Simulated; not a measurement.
## Band-structure calculation of K₂MnS₂

The run: band-structure calculation of K₂MnS₂ (Ibam, 10 atoms in the cell). Method and program: DFT r2SCAN, scalar-relativistic, plane waves, PAW, spin-polarised.

The structure derives from an entry of the Crystallography Open Database. Figures and captions count atoms from 1; the log counts them from 0 in places.

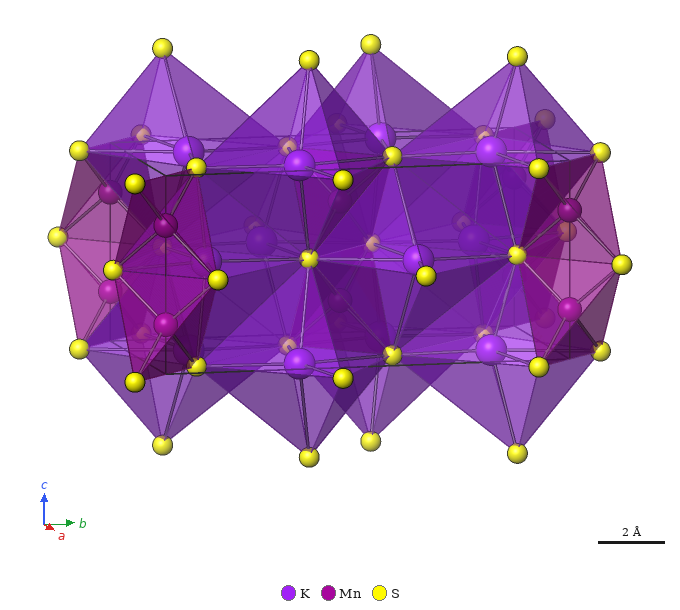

**Figure 1.** The structure as given in the input (polyhedral view of the cell 2 times as large as that of the calculation, set on its symmetry axes, seen slightly off an axis; polyhedra are completed across the faces of the cell).

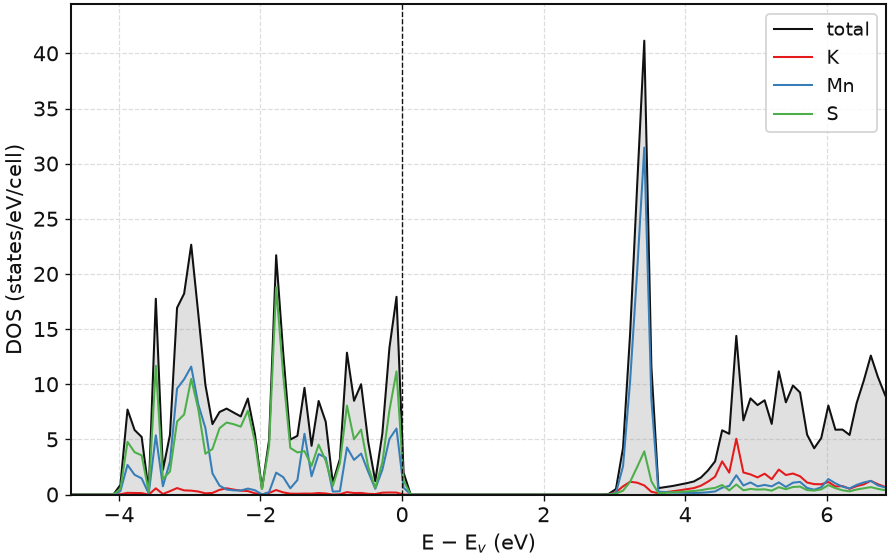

**Figure 2.** Density of states (projected on Löwdin-orthogonalised atomic shells), with energies from the valence-band top. There is a gap of 2.84 eV on the k-point mesh.

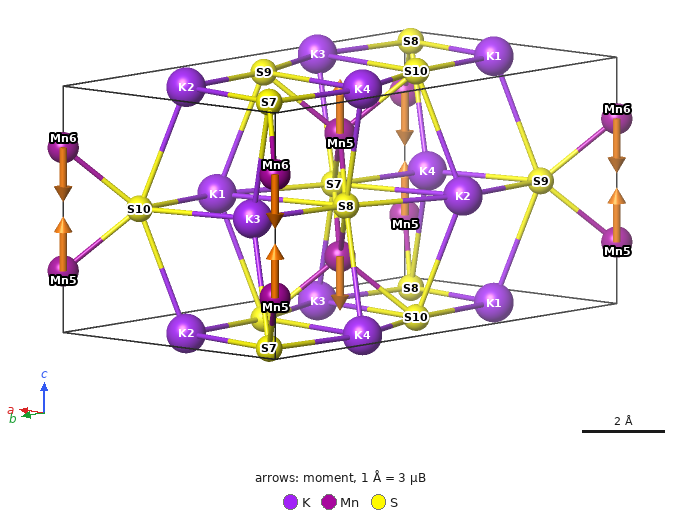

**Figure 3.** Magnetic moments of the sites as orange arrows (ball-and-stick view of the cell 2 times as large as that of the calculation, set on its symmetry axes, seen at an oblique angle; atoms are numbered from 1 in the order of the input); small moments hardly show. The run is collinear, so the axis drawn is arbitrary. Site moments: Mn5 (4.06 μB); Mn6 (−4.06 μB). They are counted near the atoms and needn't add up to the moment of the cell.

The input that produced these results follows, with the program's output.

The input
```yaml
crystal:
  lattice:
    - [-3.459282998, 6.3267341895, 3.0482058851]
    - [3.459282998, -6.3267341895, 3.0482058851]
    - [3.459282998, 6.3267341895, -3.0482058851]
  atoms:
    - { symbol: K, position: [0.1471473475, 0.3429179877, 0.4900653341] }
    - { symbol: K, position: [0.8528526536, 0.6570820134, 0.5099346659] }
    - { symbol: K, position: [0.3528526525, 0.8429179866, 0.1957706402] }
    - { symbol: K, position: [0.6471473464, 0.1570820123, 0.8042293598] }
    - { symbol: Mn, position: [0.25, 0.25, 0.0], spin: 4.46 }
    - { symbol: Mn, position: [0.75, 0.75, 0.0], spin: -4.46 }
    - { symbol: S, position: [0.8972109792, 0.1938847774, 0.0910957593] }
    - { symbol: S, position: [0.1027890181, 0.8061152199, 0.9089042407] }
    - { symbol: S, position: [0.6027890208, 0.6938847801, 0.2966737982] }
    - { symbol: S, position: [0.3972109819, 0.3061152226, 0.7033262018] }
basis:
  ecutwfc: 500
  ecutrho_ratio: 4
kpoints:
  mp_grid: { grid: [4, 4, 4] }
  band_path:
    path:
      - [[0.0, 0.0, 0.0], [0.5, -0.5, 0.5], [0.32473999, -0.32473999, 0.67526001]]
      - [[-0.32473999, 0.32473999, 0.32473999], [0.0, 0.0, 0.0], [0.30803225, 0.30803225, -0.30803225]]
      - [[0.69196775, -0.30803225, 0.30803225], [0.5, -0.5, 0.5]]
      - [[0.0, 0.0, 0.0], [0.0, 0.5, 0.0], [0.25, 0.25, 0.25], [0.5, 0.0, 0.0], [0.0, 0.0, 0.0], [0.0, 0.0, 0.5], [0.25, 0.25, 0.25]]
    npoints: 10
hamiltonian:
  xc: r2scan
scf:
  occupations: { method: gaussian, width: 0.05 }
  n_extra_bands: 40
output:
  forces: true
  stress: true
  eigenvalues: true
  populations: true
  dos: { projected: true, de: 0.02, nscf_kmesh: { grid: [6, 6, 6] } }
  bader: false
magnetization:
  spin_polarized: true
checkpoint:
  read: start.run
  write: ck
  compress: false
  write_wavefunctions: false
  write_every: 100000
```

Launched with:
```bash
dft run input.yaml --threads 8 --pin off --max-ram 22528MiB --backend cpu --events-out ev --progress --plain --runs-dir out
```

What the program printed
```
Warning: checkpoint.read: spin seed differs: saved 4012ee3e46b8…, current 0fe0eaf91abc…; the loaded state replaces the seed-built initial guess (but the starting_ns of a DFT+U solve that opens without the state's occupation matrices), so the run may converge into the producing seed's basin, or, where the symmetry group that follows from this deck's starting moments and starting_ns does not hold the saved magnetisation, lose that magnetisation at its first build. Where atoms have moved since the state was saved, this difference can also decide whether moments are moved with them. A self-consistent run of this deck without the state starts from its starting moments and, under a DFT+U term, its starting_ns
scf.n_extra_bands = 40 over 45 filled bands (N_el = 90.0): the run solves 85 bands
Engine: dft, x86_64-unknown-linux-gnu
Pseudopotentials: kind: paw
Pseudopotential: K, paw, valence charge 9, recommended cutoff 500 eV (meta_gga), K.paw
Pseudopotential: Mn, paw, valence charge 15, recommended cutoff 500 eV (meta_gga), Mn.paw
Pseudopotential: S, paw, valence charge 6, recommended cutoff 500 eV (meta_gga), S.paw
Functional definition: r2SCAN
  parameter k0 = 0.174
  parameter k1 = 0.065
  parameter a1 = 4.9479
  exchange = r2scan_x(k0 = k0, k1 = k1, a1 = a1)
  correlation = r2scan_c
Crystal: 10 atoms, lattice volume = 266.852 Å³
Basis set: ecut = 500 eV, 6793 PW (Γ), exchange–correlation on 240×240×240 points (64 copies of the dense FFT grid, shifted against one another)
Bands: 85, of which v1, the nominal top of the filled ones, is band 45 counted from 1 (44 counted from 0)
Symmetry: 4 space group operations
Space group: I222 (ITA 23), of the structure as read, at distance tolerance 6.4e-5 Å
Magnetic group: BNS 72.545 (UNI 643), of the structure as read, at distance tolerance 6.4e-5 Å
k-points: 18 of 64 (time reversal used)
Non-local potential: K, projectors of the file, l = 0: 3, l = 1: 2, l = 2: 2
Non-local potential: Mn, projectors of the file, l = 0: 3, l = 1: 2, l = 2: 3, l = 3: 1
Non-local potential: S, projectors of the file, l = 0: 2, l = 1: 2, l = 2: 2
PAW form: soft (Blöchl's): semilocal exchange-correlation on the pseudo side does not see the compensation charge
PAW frozen core: K, regenerated for the run's functional (the file was generated under x = pbe(κ = 0.804, μ = 0.2195149727645171), c = pbe(β = 0.06672455060314922))
PAW frozen core: Mn, regenerated for the run's functional (the file was generated under x = pbe(κ = 0.804, μ = 0.2195149727645171), c = pbe(β = 0.06672455060314922))
PAW frozen core: S, regenerated for the run's functional (the file was generated under x = pbe(κ = 0.804, μ = 0.2195149727645171), c = pbe(β = 0.06672455060314922))
PAW one-centre angular grid: K, 302 points (default); XC on 160 Gauss nodes
PAW one-centre angular grid: Mn, 590 points (default); XC on 160 Gauss nodes
PAW one-centre angular grid: S, 302 points (default); XC on 160 Gauss nodes
Initial density: read from a saved state, or passed on in memory by an earlier SCF of this step, an earlier step, the calling program or the single point that the run made first
Stability of the state it starts from, as read at its close in the collinear treatment: not read, because the mixer in use, unlike msr1, does not test its closes by its own steps (another_mixer); its run was given moments
Starting moments: Σ|m| = 8.92 μB on 2 of 10 sites; this step starts from the density that it was given
Initial wavefunctions: pseudopotential atomic-orbital guess
Functional: x = r2scan, c = r2scan; τ floored in thin density (d = 2e-4 eV/Å³)
iter 1 solved again at ethr=1.19e-7 eV; its pass at ethr=3.10e-3 eV (dr2=1.07e-4 eV) is discarded
SCF iter   1: F=—  HF=-17614.685851 eV  |F-HF|=—  |Δ(HF+E_count)|=         —  Δρ=2.07e-7 (↑2.07e-7 ↓2.06e-7)  dr2=3.47e-10  dr2_τ=6.46e-12  dr2_m=5.27e-12  M=0.000 μB ∫|m|=9.288 μB  β_m=0.30  ethr=1.19e-7  ⟨swp⟩=6.2  Hψ=24138  notcnv=0  defer=6
eigensolver tolerance schedule: the retry pair's looser diagonalisation over-reported the residual by 308307.64 of it (diagonalisation noise at an unbounded share of the residual, at the tolerance the schedule requests for it); recorded, not acted on — ethr = c·dr2/N_el stays at c = 1.0e-1
preconditioner: auto → Resta (q_TF=auto, 2.276 Å⁻¹)  ε∞=2.5  [insulator: Δε(μ)=2.843 eV  Ē_g=15.057 eV  σ=0.050 eV  W_gap=1.00  n_scr=48 (ndim 8)  ℏωp=18.5 eV  f_vac=0.100  D(μ)=0.00/eV (n_scr^D=0)  ε∞_Penn≈2.5]
spin=Collinear: Resta preconditioning applied to the charge; magnetization (m = ρ↑ − ρ↓) channel mixes plain (no charge-response kernel on spin).
SCF iter   2: F=—  HF=-17614.685878 eV  |F-HF|=—  |Δ(HF+E_count)|=   2.74e-5  Δρ=9.80e-8 (↑9.68e-8 ↓9.80e-8)  dr2=8.33e-11  dr2_τ=5.37e-12  dr2_m=6.18e-12  M=0.000 μB ∫|m|=9.288 μB  β_m=0.30  ethr=1.00e-12  ⟨swp⟩=9.2  Hψ=13974  notcnv=0  κ⁻¹=1.0e0(r=1)
SCF iter   3: F=-17614.685878 eV  HF=-17614.685878 eV  |F-HF|=1.09e-11  |Δ(HF+E_count)|=  7.28e-12  Δρ=6.56e-8 (↑6.56e-8 ↓6.50e-8)  dr2=3.55e-11  dr2_τ=8.13e-13  dr2_m=3.02e-12  M=0.000 μB ∫|m|=9.288 μB  ethr=1.00e-12  ⟨swp⟩=1.0  Hψ=6368  notcnv=0
SCF 1 converged in 3 iterations: F = -17614.685878 eV  dr2 = 3.55e-11
  greatest PAW one-centre occupation: 1.005 electrons in one spin orbital (limit 2), on the Mn atom at site 5 (counted from 0), in its partial waves of l = 1
this state was not tested for a lower state beside it, because the mixer in use, unlike msr1, does not test its closes by its own steps (another_mixer; see scf.mixing.algorithm and scf.lower_state_search)
NSCF: frozen V_eff on 114 k-points
NSCF: frozen V_eff on 46 k-points
SCF converged after 3 iterations
Magnetization: 0.0000 μB (45.0000 up, 45.0000 down)
Absolute magnetization: 9.2896 μB (∫|ρ↑−ρ↓|, with the PAW one-centre terms)
Spin contamination: 4.8126 ħ² per cell (⟨S²⟩ above its minimum at these occupations)
Per-site moments (μB) at R_I (Å): [(-2.5308554447307577e-11, 1.3094402215100722), (-2.5308744690770955e-11, 1.3094402215100722), (-2.5307291989357392e-11, 1.3094402215100729), (-2.5307946323736783e-11, 1.3094402215100724), (4.055300666375098, 0.9946224764503946), (-4.055300657480268, 0.9946224721585697), (-2.37572984434701e-9, 0.9946224721585699), (-2.3757302227400537e-9, 0.9946224721585699), (-2.3757298107039065e-9, 0.99462247215857), (-2.3757296880103677e-9, 0.9946224721585697)]
Free energy (F): -17614.685878 eV
Harris-Foulkes:  -17614.685878 eV  (|F-HF|=1.09e-11)
Internal energy: -17614.685878 eV  (E = F + TS)
E sigma→0 (E₀):  -17614.685878 eV
Fermi energy:    6.115905 eV
--- Per-component energies (eV) ---
  E_band       = -1226.672353
  E_kinetic    = 2046.114755
  E_local      = -9559.732546  (includes V_loc(G=0)·N_el)
  E_nonlocal   = 668.471841
  E_hartree    = 3874.050366
  E_xc         = -1121.074725
  E_vxc        = -1444.232398  (∫ρ·V_xc dr)
  E_paw        = -8223.208030  (= ΣΔE_a)
  E_vpaw       = -769.881216  (= ΣTr[D̂ρ^β])
  E_aug_tail   = -0.000014  (compensation charges beyond the density's cutoff)
  E_vtau       = 84.486647  (kinetic-family band-sum trace: ∫τ·v_τ [+ j·A + Jᵃ·Aᵃ] dr)
  E_ewald      = -5297.517633
  E_core_change = -1.789894  (= ΣΔE_core)
  E_smearing   = -0.000000  (= −TS)
  E_closure    = 0.000000  (closes the sum)
  Σ components = -17614.685878   (vs F -17614.685878, Δ=0.00e0)
--- Forces (eV/Å), atoms counted from 1 ---
  atom   1  K      0.00145391     0.00127702    -0.00000000
  atom   2  K     -0.00145391    -0.00127702    -0.00000000
  atom   3  K      0.00145391    -0.00127702     0.00000000
  atom   4  K     -0.00145391     0.00127702     0.00000000
  atom   5  Mn     0.00000000    -0.00000000     0.00000000
  atom   6  Mn    -0.00000000     0.00000000    -0.00000000
  atom   7  S     -0.00012414    -0.00360660     0.00000007
  atom   8  S      0.00012414     0.00360660     0.00000007
  atom   9  S     -0.00012414     0.00360660    -0.00000007
  atom  10  S      0.00012414    -0.00360660    -0.00000007
  max |Σ_I F_I| component: 4.34e-19 eV/Å
--- Stress (GPa, compression-positive) ---
       -0.002109       0.000000      -0.000000
        0.000000       0.006831      -0.000000
       -0.000000      -0.000000      -0.006623
  P = ⅓ Tr σ = -0.0006 GPa (-0.006 kbar)
--- Band table (eV; the first three rows and the last of 36) ---
  k-point 0 ↑: bands = ["-79.2874", "-73.3892", "-46.7842", "-46.7775", "-46.7725", "-40.9113", "-40.9078", "-40.8997", "-26.3386", "-26.3249", "-26.3092", "-26.3062", "-9.2212", "-9.1785", "-9.1656", "-9.1475", "-9.1348", "-9.1272", "-9.1232", "-9.0498", "-9.0393", "-9.0101", "-8.9845", "-8.9841", "-7.5795", "-7.0128", "-6.9486", "-6.9018", "0.7293", "1.2668", "1.5394", "1.5816", "1.7510", "1.8258", "2.1420", "2.6308", "2.6456", "2.7753", "2.9032", "3.2641", "3.5928", "3.6460", "4.2502", "4.5171", "4.6087", "7.5372", "7.9106", "8.1123", "8.1327", "8.1337", "8.1969", "9.5416", "9.6062", "10.1439", "10.3065", "10.6680", "10.6715", "10.6798", "11.0465", "11.2615", "11.6455", "11.7071", "12.3203", "12.3493", "12.3672", "12.9211", "13.0209", "13.3086", "13.4751", "13.4824", "13.6013", "13.9008", "14.0230", "14.0711", "14.3319", "14.4888", "14.4955", "14.5390", "14.6519", "15.0484", "15.2183", "15.2882", "15.3233", "15.7352", "15.9329"]
  k-point 1 ↑: bands = ["-79.2874", "-73.3892", "-46.7842", "-46.7775", "-46.7725", "-40.9113", "-40.9078", "-40.8997", "-26.3368", "-26.3269", "-26.3086", "-26.3065", "-9.2173", "-9.2047", "-9.1837", "-9.1748", "-9.1459", "-9.1173", "-9.0946", "-9.0482", "-9.0314", "-9.0206", "-8.9914", "-8.9895", "-7.4718", "-7.0009", "-6.9512", "-6.9309", "0.7378", "1.2631", "1.4930", "1.5457", "1.7413", "1.8240", "2.0920", "2.5818", "2.6423", "2.7667", "2.8558", "3.2586", "3.6205", "3.7331", "4.2337", "4.3802", "4.5558", "7.8574", "7.9654", "8.0746", "8.1296", "8.1516", "8.4215", "9.5340", "9.7792", "10.1502", "10.3046", "10.3396", "10.6676", "10.9655", "11.2660", "11.4363", "11.5159", "12.0553", "12.2280", "12.3734", "12.5308", "12.7672", "12.9283", "13.3247", "13.3807", "13.4877", "13.7778", "13.8063", "13.8935", "13.9558", "13.9837", "14.1372", "14.4506", "14.6172", "14.6431", "14.9335", "15.0424", "15.1725", "15.3546", "15.5698", "15.9578"]
  k-point 2 ↑: bands = ["-79.2874", "-73.3892", "-46.7842", "-46.7775", "-46.7725", "-40.9113", "-40.9078", "-40.8998", "-26.3336", "-26.3303", "-26.3079", "-26.3070", "-9.2365", "-9.2098", "-9.1927", "-9.1824", "-9.1550", "-9.1412", "-9.0587", "-9.0444", "-9.0415", "-9.0158", "-9.0054", "-8.9857", "-7.3455", "-7.0031", "-6.9878", "-6.9344", "0.7612", "1.2607", "1.3987", "1.5414", "1.7167", "1.8233", "2.0609", "2.5336", "2.6273", "2.6986", "2.8990", "3.2372", "3.6436", "3.8058", "4.2195", "4.2785", "4.5095", "7.9485", "8.0214", "8.0804", "8.0920", "8.1028", "9.2460", "9.4699", "9.9014", "10.0060", "10.1883", "10.3336", "10.5923", "11.2389", "11.3918", "11.4264", "11.6200", "12.1452", "12.2174", "12.3798", "12.5235", "12.7421", "12.8176", "12.9941", "13.3780", "13.4917", "13.6691", "13.7577", "13.7711", "14.0205", "14.0967", "14.1806", "14.3508", "14.4654", "14.7358", "14.8261", "15.0261", "15.0443", "15.5545", "15.6436", "15.6514"]
  k-point 17 ↓: bands = ["-79.2874", "-73.3892", "-46.7842", "-46.7775", "-46.7725", "-40.9113", "-40.9078", "-40.8998", "-26.3351", "-26.3283", "-26.3082", "-26.3073", "-9.2418", "-9.2159", "-9.1584", "-9.1459", "-9.1258", "-9.1148", "-9.0826", "-9.0606", "-9.0306", "-9.0234", "-9.0141", "-8.9930", "-7.3662", "-7.0289", "-7.0104", "-6.9953", "0.8200", "1.2654", "1.3528", "1.5516", "1.7271", "1.7491", "2.2396", "2.6145", "2.6283", "2.9873", "3.0111", "3.2619", "3.4721", "3.8753", "4.1785", "4.3560", "4.4864", "7.7420", "7.9373", "7.9581", "8.1107", "8.1645", "9.1249", "9.1862", "9.2877", "9.4370", "10.0339", "10.0700", "10.2939", "10.3819", "11.8291", "11.8814", "11.8862", "12.0699", "12.3070", "12.6247", "12.8698", "12.8909", "13.2367", "13.3495", "13.4192", "13.5163", "13.5891", "13.6346", "13.8321", "13.9955", "14.2098", "14.2351", "14.6121", "14.8038", "14.9286", "15.0880", "15.1477", "15.4159", "15.9286", "16.0547", "16.1477"]
--- Löwdin populations: 10 sites ---
  site symbol       q [e]    m [muB]
     0      K      8.2730     0.0000
     1      K      8.2730     0.0000
     2      K      8.2730     0.0000
     3      K      8.2730     0.0000
     4     Mn     14.0286     4.3977
     5     Mn     14.0286    -4.3977
     6      S      7.0588    -0.0000
     7      S      7.0588    -0.0000
     8      S      7.0588    -0.0000
     9      S      7.0588    -0.0000
  spilling = 0.006840 (of n_electrons = 90.000000)
```

File populations.tsv
```
# site	symbol	l	j	q_up	q_dn
# orbitals = lowdin
# n_electrons = 90.000000
# spilling = 0.006840
0	K	0_3S	-	0.993275	0.993275
0	K	0_4S	-	0.149526	0.149526
0	K	1_3P	-	2.993700	2.993700
1	K	0_3S	-	0.993275	0.993275
1	K	0_4S	-	0.149526	0.149526
1	K	1_3P	-	2.993700	2.993700
2	K	0_3S	-	0.993275	0.993275
2	K	0_4S	-	0.149526	0.149526
2	K	1_3P	-	2.993700	2.993700
3	K	0_3S	-	0.993275	0.993275
3	K	0_4S	-	0.149526	0.149526
3	K	1_3P	-	2.993700	2.993700
4	Mn	0_3S	-	0.999267	0.999392
4	Mn	0_4S	-	0.299356	0.245243
4	Mn	1_3P	-	2.998881	2.998092
4	Mn	2_3D	-	4.915655	0.572696
5	Mn	0_3S	-	0.999392	0.999267
5	Mn	0_4S	-	0.245243	0.299356
5	Mn	1_3P	-	2.998092	2.998881
5	Mn	2_3D	-	0.572696	4.915655
6	S	0_3S	-	0.903801	0.903801
6	S	1_3P	-	2.625601	2.625601
7	S	0_3S	-	0.903801	0.903801
7	S	1_3P	-	2.625601	2.625601
8	S	0_3S	-	0.903801	0.903801
8	S	1_3P	-	2.625601	2.625601
9	S	0_3S	-	0.903801	0.903801
9	S	1_3P	-	2.625601	2.625601
```

Summary

| quantity | value |
| --- | --- |
| outcome | converged |
| space group (tolerance 0.01 Å) | Ibam (72) |
| electrons treated | 90 |
| free energy | −17614.6859 eV |
| Fermi energy | 6.116 eV |
| gap on the k-point mesh | 2.84 eV |
| gap on the band path | 2.83 eV |
| net moment of the cell | 0.00 μB |
| integrated absolute moment | 9.29 μB |
| pressure | 0.00 GPa |
| largest force (length of the vector) | 0.004 eV/Å |
| hardware | 8 threads of AMD EPYC (Zen 3), 189 GiB of memory available, shared host |
| wall time | 3.3 min (CPU time 25 min) |
| peak memory | 4.2 GiB |

Notes

The program warns: no lower state was ruled out. Semilocal DFT without U tends to delocalise the d electrons of such compounds and to underestimate the gap.
